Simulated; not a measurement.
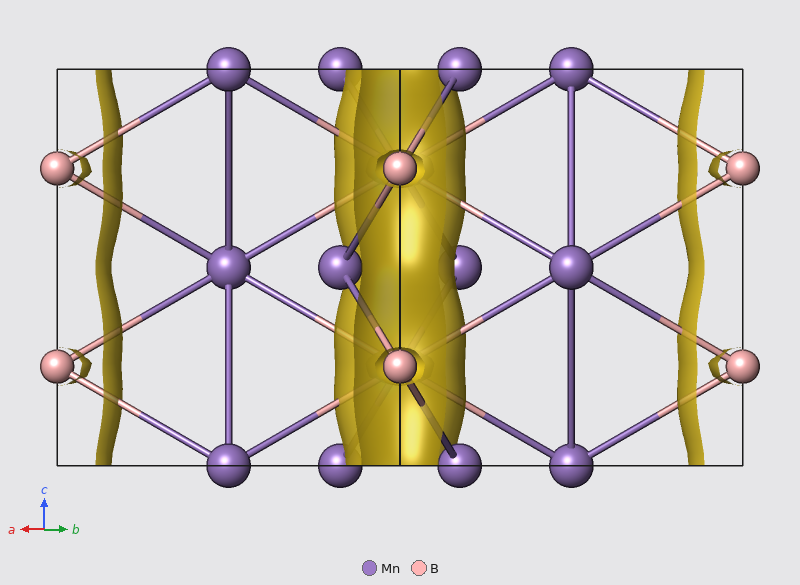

The picture shows: Mn2B. Density of the Kohn–Sham states from −12.0 to −8.0 eV about the Fermi level (the lower third of the occupied valence band), scaled to one electron a cell: yellow surface at 0.05 1/Å³, in the conventional cell seen along [110].

Space group I4/mcm; not relaxed (largest force 0.4 eV/Å); the calculation finds a residual pressure of about −11 GPa at this fixed cell; spin-polarised. Net moment 0.0 μB in the 6-atom cell of the calculation; not all magnetic orders were tried.

Theory: DFT PBE, scalar-relativistic, plane waves, PAW.

The plotted fields are those of the smooth pseudo-waves, so they aren't physical inside the PAW spheres.

Input

```
crystal:
  lattice:
    - [-2.574, 2.574, 2.104]
    - [2.574, -2.574, 2.104]
    - [2.574, 2.574, -2.104]
  atoms:
    - { symbol: Mn, position: [0.663, 0.163, 0.826], spin: -1.1 }
    - { symbol: Mn, position: [0.163, 0.337, 0.5], spin: 1.1 }
    - { symbol: Mn, position: [0.337, 0.837, 0.174], spin: 1.1 }
    - { symbol: Mn, position: [0.837, 0.663, 0.5], spin: -1.1 }
    - { symbol: B, position: [0.25, 0.25, 0.0] }
    - { symbol: B, position: [0.75, 0.75, 0.0] }
magnetization:
  spin_polarized: true
basis:
  ecutwfc: 420
  fft_grid_basis: typed
kpoints:
  mp_grid: { grid: [10, 10, 10] }
hamiltonian:
  xc: pbe
  pseudopotentials: { kind: paw }
scf:
  occupations: { method: gaussian, width: 0.05 }
  n_extra_bands: 8
output:
  forces: true
  stress: false
  eigenvalues: true
  bader: false
  write_density: false
  volumetric_format: npy
  populations: true
  band_densities:
    - { e_range: [-0.25, 0.25] }
    - { e_range: [-1.2, 0.0] }
    - { e_range: [0.0, 1.2] }
    - { e_range: [-11.96, -7.96] }
    - { e_range: [-7.96, -3.98] }
  dos:
    e_range: [-30, 8]
    de: 0.02
    method: { smearing: { sigma: 0.03, scheme: gaussian } }
    projected: { site_lists: { B: [B], Mn: [Mn] } }
checkpoint:
  read: start.run
  write: ck
  compress: false
  write_wavefunctions: false
  write_every: 100000
```

Command:

```sh
dft run input.yaml --threads 2 --pin off --max-ram 4096MiB --backend cpu --events-out ev --progress --plain --runs-dir out
```

The picture shows the conventional cell (a = 5.15 Å, b = 5.15 Å, c = 4.21 Å, α = 90.00°, β = 90.00°, γ = 90.00°).

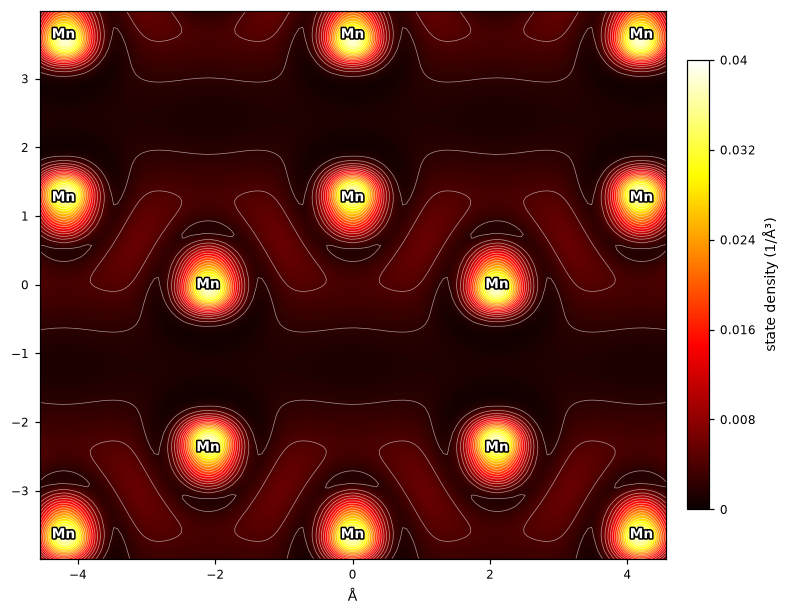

The same field as a map on the (11̄0) plane of the conventional cell.

**Describe these states.**

Löwdin projections on the PAW files' atomic orbitals give B 2s (45 %), Mn 4s (20 %) and B 2p (20 %). At the bottom of an sp band the diffuse p orbitals of such a set take a share of s-like charge between the atoms, so the p share there is overstated.
- In space (atomic cells sized by Bader volumes) the density divides as B about 60 % and Mn about 40 %.
- Up and down spins contribute about equally.

Of two timed runs behind this (inputs of 6 atoms), the shorter took 3.9 min of wall time and the longer 16 min, on 2 threads of Arm Neoverse N1. The hosts were shared with other jobs. The program was a development build.
